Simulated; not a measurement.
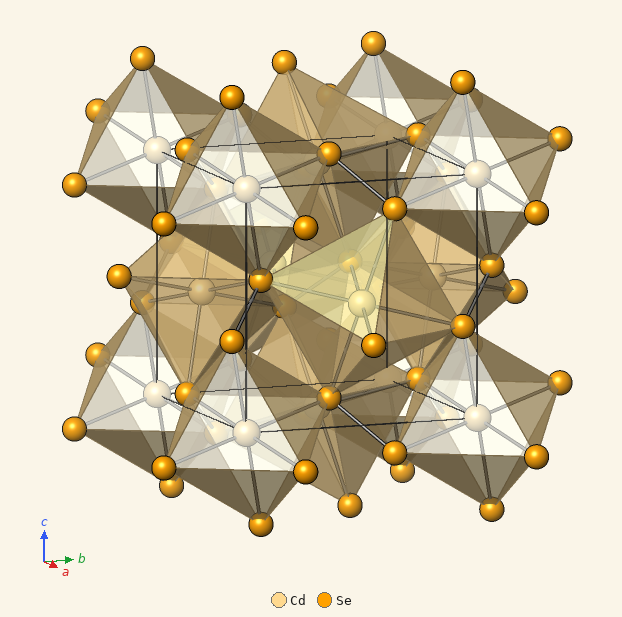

The crystal in a polyhedral representation, seen slightly off an axis. The box is the conventional unit cell; atoms on or close to its faces, edges and corners are drawn wherever they repeat. A few atoms beyond the faces are included.

CdSe2, pyrite, space group Pa-3 (No. 205), a = 6.742 Å, b = 6.742 Å, c = 6.742 Å, α = 90.00°, β = 90.00°, γ = 90.00°. Origin of the cell: a structure listed in the Materials Project. Earlier steps of the study may have refined or changed the cell and positions. A calculation with the program used it as input.

This one geometry was computed with an electronic-structure code (DFT, plane waves, PAW) at three levels of theory: PBE, LDA and r2SCAN.

Which level gives the highest pressure at this volume, and what does that say about its equilibrium volume?

Highest: PBE (0.0 GPa), which points to the largest equilibrium volume. Lowest, with the smallest volume: LDA (-5.0 GPa). Levels within 0.5 GPa of each other can't be told apart.

How does the band gap change with the level of theory?

LDA: a gap of 0.41 eV, indirect; PBE: a gap of 0.59 eV, indirect; r2SCAN: a gap of 1.00 eV, indirect.

Collect the results in a table.

| level | cutoff (eV) | k-mesh of the run's cell | gap (eV) | pressure (GPa) |
| --- | --- | --- | --- | --- |
| PBE | 420 | 4×4×4 | 0.59 | 0.0 |
| LDA | 420 | 4×4×4 | 0.41 | -5.0 |
| r2SCAN | 500 | 4×4×4 | 1.00 | -1.7 |

Gaps are taken on the k-mesh or band path of each run.

Wall times with 12 atoms in the input: LDA single point, 3.7 min; PBE single point, 4.6 min; r2SCAN single point, 6.7 min. They ran on one thread of Intel Xeon at 2.5 GHz (Skylake/Cascade Lake). Launch command: `dft run input.yaml --threads 1 --pin off --max-ram 2560MiB --backend cpu --events-out ev --progress --plain --runs-dir out`. Each time covers all that its run computed. The hosts were shared with other jobs. The program was a development build.
